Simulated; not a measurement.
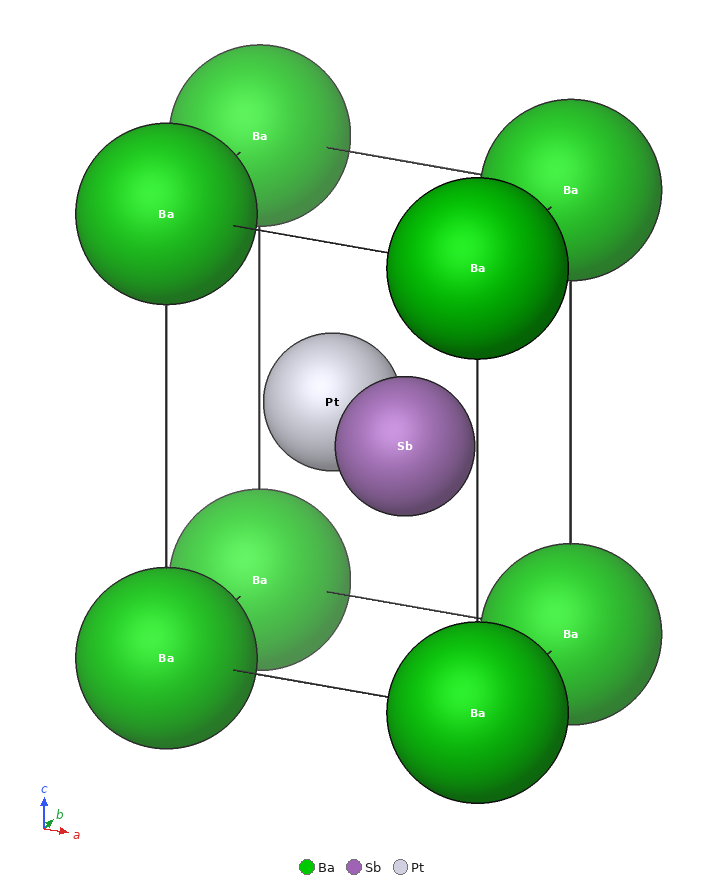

This spheres-only model is shown slightly off an axis. The conventional unit cell is outlined; an atom on or near a face, edge or corner is repeated at each equivalent position.

Edges and angles: a = 4.61 Å, b = 4.61 Å, c = 4.93 Å, α = 90.00°, β = 90.00°, γ = 120.00°.

### Read off the composition.

BaSbPt. The cell holds 1 Ba, 1 Sb, 1 Pt, counting shared atoms by their share.

### Which space group does it belong to?

P-6m2 (No. 187), with Ba on 1a, Sb on 1f and Pt on 1d.

Starting structure: a structure listed in the Materials Project, with elements exchanged, so it need not be a known form of the compound. The structure drawn was relaxed with DFT PBE, scalar-relativistic, plane waves, PAW.

Timing: the PBE cell relaxation behind this (3 atoms in its input) needed 2.6 min on one thread (processor not recorded). The program was a development build.
